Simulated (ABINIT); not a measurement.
Geometry relaxation, with input and output: Pt

The run: geometry relaxation of Pt (2 atoms in the cell). Method and program: Kohn-Sham DFT of a periodic cell, PBE with D4, JTH PAW PBE v2.0, no spin polarisation (ABINIT 10.8.3).

The structure derives from a Materials Project entry. The input holds or restrains some coordinates.

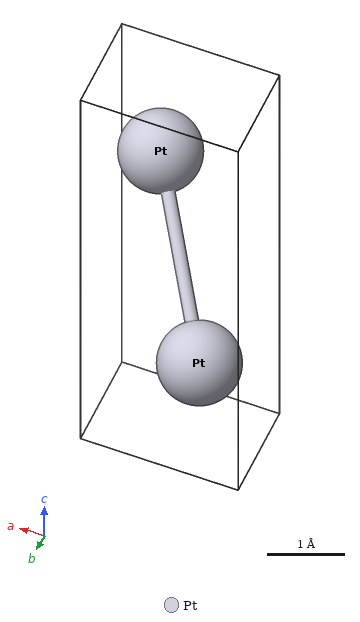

*The starting structure (ball-and-stick view of the cell of the calculation, seen at an oblique angle). An atom can appear more than once, as a periodic image.*

Near neighbours in the periodic cell (some may lie outside the picture): Pt has 12 Pt at 2.76 to 2.88 Å.

The input:
```python
import json, os
import numpy as np
from ase.constraints import FixSymmetry
from ase.optimize import BFGS
from ase.filters import FrechetCellFilter
from ase.units import GPa
from ase.calculators.mixing import SumCalculator
from dftd4.ase import DFTD4
from ase.calculators.abinit import Abinit, AbinitProfile
from ase import Atoms

atoms = Atoms(['Pt', 'Pt'],
              cell=[[2.7606656158, 0.0, 0.0], [-1.3803328079, 2.3908065546, 0.0], [0.0, 0.0, 4.792134]],
              scaled_positions=[[0.3333333333, 0.6666666667, 0.25], [0.6666666667, 0.3333333333, 0.75]],
              pbc=True)

profile = AbinitProfile(command='abinit', pp_paths=[os.path.abspath('pseudos')])
params = dict(
    pps='pawxml', xc='PBE',
    chksymtnons=0,
    tolsym=1e-05,
    ecut=435.3822,
    pawecutdg=870.7644,
    pawxcdev=0,
    pawovlp=-1,
    kptopt=1,
    ngkpt=[11, 11, 6],
    nshiftk=1,
    shiftk=[0.0, 0.0, 0.0],
    ixc=11,
    nband=14,
    occopt=3,
    tsmear=0.05,
    nstep=100,
    tolvrs=1e-09,
    prtwf=0,
    prtden=0,
    ecutsm=0.5,
)

atoms.calc = SumCalculator([Abinit(profile=profile, directory='run', **params), DFTD4(method='pbe')])
atoms.set_constraint(FixSymmetry(atoms, symprec=1e-4))
opt = BFGS(FrechetCellFilter(atoms), trajectory='opt.traj')
converged = opt.run(fmax=0.03, steps=30)
print('converged', converged)
print('cell (A)', np.round(atoms.cell[:], 5).tolist())
energy = atoms.get_potential_energy()
forces = atoms.get_forces()
stress = atoms.get_stress()
print(f'energy {energy:.6f} eV')
print('forces (eV/A)')
print(np.round(forces, 5))
print('stress (GPa, Voigt, tension positive)', np.round(stress / GPa, 4))
json.dump(dict(energy=energy, forces=forces.tolist(), stress=stress.tolist(), cell=atoms.cell.tolist(), frac=atoms.get_scaled_positions(wrap=False).tolist()), open('results.json', 'w'))
```

File abinit.in:
```
chksymtnons 0
ecut 435.3822 eV
ecutsm 0.5
ixc 11
kptopt 1
natom 2
nband 14
ngkpt
11 11 6
nshiftk 1
nsppol 1
nstep 100
occopt 3
pawecutdg 870.7644 eV
pawovlp -1
pawxcdev 0
prtden 0
prtwf 0
shiftk
0.0 0.0 0.0
tolsym 1e-05
tolvrs 1e-09
tsmear 0.05 eV
#Definition of the unit cell
acell
1.00000000000000 1.00000000000000 1.00000000000000 Angstrom
rprim
2.74681409309453 0.00000000000000 -0.00000000000000
-1.37340704654727 2.37881078409298 0.00000000000000
0.00000000000000 0.00000000000000 4.70330754657508
chkprim 0 # Allow non-primitive cells
#Definition of the atom types
ntypat 1
znucl 78
#Enumerate different atomic species
typat
 1 1
pseudos "./pseudos/Pt.GGA_PBE-JTH.xml"
#Definition of the atoms
xcart
-0.00000000025954 2.99686725823193 2.22199078715223
2.59536317700937 1.49843362919089 6.66597236145668
chkexit 1 # abinit.exit file in the running directory terminates after the current SCF
```

Run as:
```bash
python run.py
```

Output:
```
Step          Energy          fmax
BFGS:    0    -1471.944692        0.808097
BFGS:    1    -1471.960059        0.484688
BFGS:    2    -1471.964085        0.106219
BFGS:    3    -1471.965122        0.089323
BFGS:    4    -1471.966005        0.007638
converged True
cell (A) [[2.74681, 0.0, -0.0], [-1.37341, 2.37881, 0.0], [0.0, 0.0, 4.70331]]
energy -1471.966005 eV
forces (eV/A)
[[-0.  0.  0.]
 [ 0. -0. -0.]]
stress (GPa, Voigt, tension positive) [-0.0796 -0.0796 -0.028   0.      0.     -0.    ]
```

Trajectory as extended XYZ (Å, eV, eV/Å), 5 frames, from step=0 to step=4:
```
2
Lattice="2.7607 0.0000 0.0000 -1.3803 2.3908 0.0000 0.0000 0.0000 4.7921" Properties=species:S:1:pos:R:3:forces:R:3 step=0 energy=-1471.94469
Pt    0.0000    1.5939    1.1980    0.0000   0.0000   0.0000
Pt    1.3803    0.7969    3.5941    0.0000   0.0000   0.0000
2
Lattice="2.7488 0.0000 0.0000 -1.3744 2.3805 0.0000 0.0000 0.0000 4.7646" Properties=species:S:1:pos:R:3:forces:R:3 step=1 energy=-1471.96006
Pt    0.0000    1.5870    1.1911    0.0000   0.0000   0.0000
Pt    1.3744    0.7935    3.5734    0.0000   0.0000   0.0000
2
Lattice="2.7384 0.0000 0.0000 -1.3692 2.3715 0.0000 0.0000 0.0000 4.7305" Properties=species:S:1:pos:R:3:forces:R:3 step=2 energy=-1471.96409
Pt    0.0000    1.5810    1.1826    0.0000   0.0000   0.0000
Pt    1.3692    0.7905    3.5479    0.0000   0.0000   0.0000
2
Lattice="2.7400 0.0000 0.0000 -1.3700 2.3729 0.0000 0.0000 0.0000 4.7257" Properties=species:S:1:pos:R:3:forces:R:3 step=3 energy=-1471.96512
Pt    0.0000    1.5820    1.1814    0.0000   0.0000   0.0000
Pt    1.3700    0.7910    3.5443    0.0000   0.0000   0.0000
2
Lattice="2.7468 0.0000 0.0000 -1.3734 2.3788 0.0000 0.0000 0.0000 4.7033" Properties=species:S:1:pos:R:3:forces:R:3 step=4 energy=-1471.96600
Pt    0.0000    1.5859    1.1758    0.0000   0.0000   0.0000
Pt    1.3734    0.7929    3.5275    0.0000   0.0000   0.0000
```

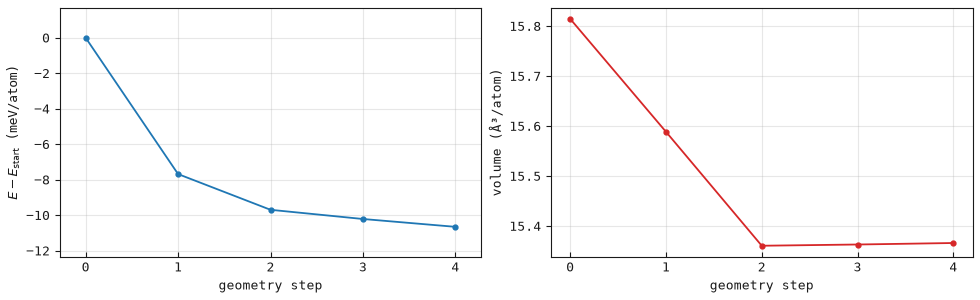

*Progress of the restrained relaxation, step by step (steps are counted from 0).*

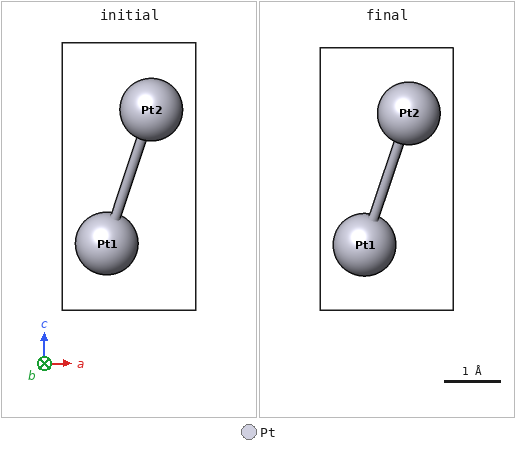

*Before (left) and after (right) the restrained relaxation, at one scale (ball-and-stick view of the cell of the calculation, along the b axis).*

The energy falls by 10.7 meV per atom in 4 geometry steps. All forces vanish by symmetry, so only the cell relaxes. The atoms keep their places relative to the cell (all moves are under 0.005 Å). Cell: a = b 2.761 → 2.747 Å (−0.5 %), c 4.792 → 4.703 Å (−1.9 %). Volume −2.8 %. Distances before and after: Pt1–Pt2 2.878 → 2.836 Å, Pt1–Pt1 2.761 → 2.747 Å. The space group stays P6_3/mmc (No. 194). (Atoms are counted from 1 in the order of the input.)

Key numbers:

| quantity | value |
| --- | --- |
| outcome | converged under the restraints of the input |
| space group (tolerance 0.01 Å) | P6₃/mmc (194) |
| electrons treated | 20 |
| free energy | −1471.9657 eV |
| dispersion energy | −1.5186 eV |
| gap on the k-point mesh | none (metallic) |
| pressure | 0.06 GPa |
| final volume | 30.73 Å³ |
| largest force (length of the vector) at the end, held atoms and coordinates included | under 0.001 eV/Å |
| final cell | a = 2.747 Å, b = 2.747 Å, c = 4.703 Å, α = 90.00°, β = 90.00°, γ = 120.00° |
| hardware | 1 thread of Arm Neoverse V1, 24 GiB of memory available, shared host |
| wall time | 2.3 min |
| peak memory | 0.11 GiB |

Remarks:

Spin–orbit coupling is left out, which matters for Pt.
